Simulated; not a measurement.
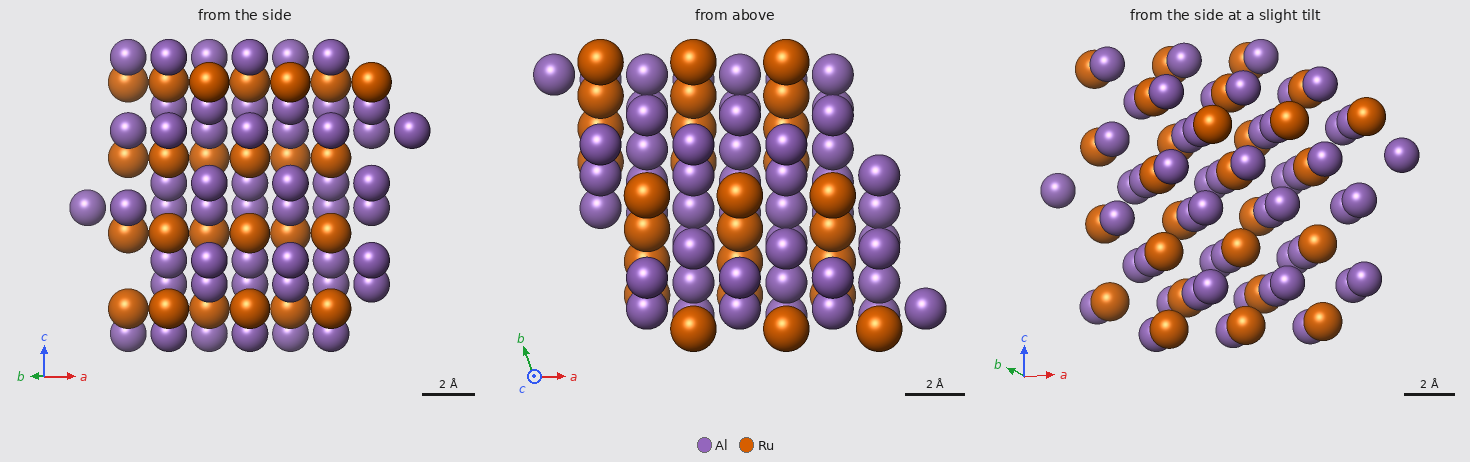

A spheres-only picture of a periodic slab, seen from the side, from above and from the side at a slight tilt. The surface normal points up in side views; the vacuum is left out. 3×2 cells are drawn in the plane, with atoms at the edges repeated.

The cell holds 8 Al, 4 Ru. The slab was cut from bulk Al2Ru (I4/mmm).

> What is exposed at the top and at the bottom?

The top face ends in Al, the bottom face in Al. The two faces are alike.

> What is its extent along the surface normal?

About 11 Å from the lowest to the highest atom.

> Go down through the slab and list the planes.

Twelve planes: Al / Ru / Al / Al / Ru / Al / Al / Ru / Al / Al / Ru / Al.

> Which (hkl) is this?

(1 0 1).

Run with DFT PBE, scalar-relativistic, plane waves, PAW and these settings: an energy cutoff of 420 eV, 12×8×1 k-mesh, Gaussian smearing of 0.1 eV, no spin polarisation.

> State the work functions.

4.29 eV on both faces.

The structure comes from a structure based on an entry of the Materials Project, from which, or from its relaxed cell, a slab was cut. The atoms were relaxed in a fixed cell with the program, DFT PBE, scalar-relativistic, plane waves, PAW.

Timing: the PBE relaxation behind this (12 atoms in its input) took 24 min of wall time on one thread of Intel Xeon at 2.5 GHz (Skylake/Cascade Lake), with a peak memory of 1 GiB. The command was `dft run input.yaml --threads 1 --pin off --max-ram 2560MiB --backend cpu --events-out ev --progress --plain --runs-dir out`. The host was shared with other jobs. The program was a development build.
